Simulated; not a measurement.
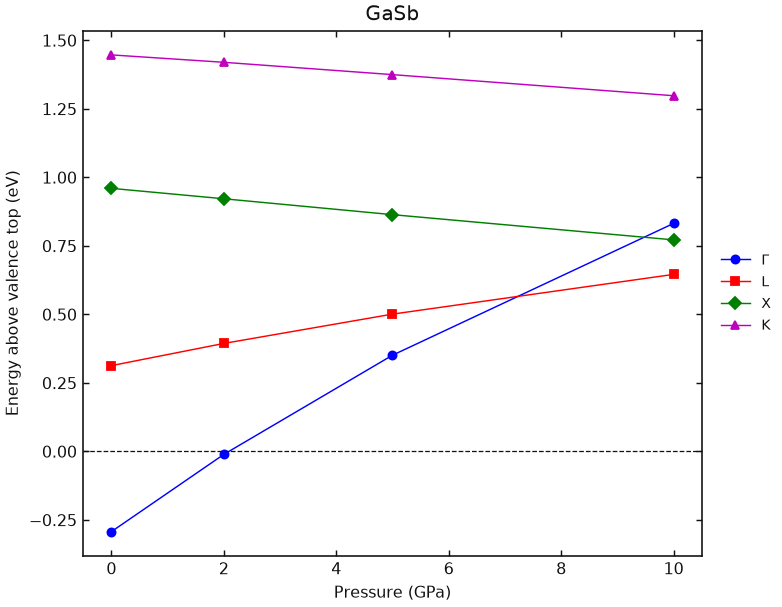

Lowest conduction level at each named k point, counted from the valence-band top at Γ. A negative value at Γ means that the s-like level, then filled, lies under the p-like triplet: the bands are inverted and there is no gap.

System: zincblende GaSb, space group F-43m (No. 216), 2 atoms in the primitive cell. Cell and atoms are relaxed at each pressure; at 0 GPa, cubic a = 6.215 Å. Computed with an electronic-structure code: PBE, built-in PAW, no spin polarisation, no spin-orbit coupling, 8×8×8 k mesh, 420 eV cutoff.

**How does each level move from 0 GPa to 10 GPa?**

Γ rises by 1.12 eV, L rises by 0.34 eV, X falls by 0.19 eV and K falls by 0.15 eV.

**What are the pressure coefficients?**

Straight lines through the points have slopes of +111 at Γ, +33 at L, −19 at X and −15 at K (meV per GPa). The points bend away from straight lines by up to 0.05 eV, so these are means over the range.

**Where does the gap at Γ close?**

The gap at Γ closes near 2.09 GPa, by interpolation; on the side of negative values the bands are inverted.

The values:
| pressure | Γ (eV) | L (eV) | X (eV) | K (eV) | volume (Å³/atom) |
| --- | --- | --- | --- | --- | --- |
| 0 GPa | −0.29 | 0.31 | 0.96 | 1.45 | 30.00 |
| 2 GPa | −0.01 | 0.39 | 0.92 | 1.42 | 28.81 |
| 5 GPa | 0.35 | 0.50 | 0.86 | 1.38 | 27.39 |
| 10 GPa | 0.83 | 0.65 | 0.77 | 1.30 | 25.70 |

Spin-orbit coupling is left out, which matters for Sb. LDA, GGA and most meta-GGA functionals understate gaps. Measured GaSb has a positive gap at its own volume; this functional understates it.

Timing: 4 timed runs behind this (PBE cell relaxation; inputs of 2 atoms) took 6.9 to 13 s of wall time each, on 2 threads of AMD EPYC 7R43 (Zen 3) or Arm Neoverse V1. Launch command: `dft run input.yaml --threads 2 --pin off --max-ram 5632MiB --backend cpu --events-out ev --progress --plain --runs-dir out`. The hosts were shared, so the times are rough. The program was a development build.
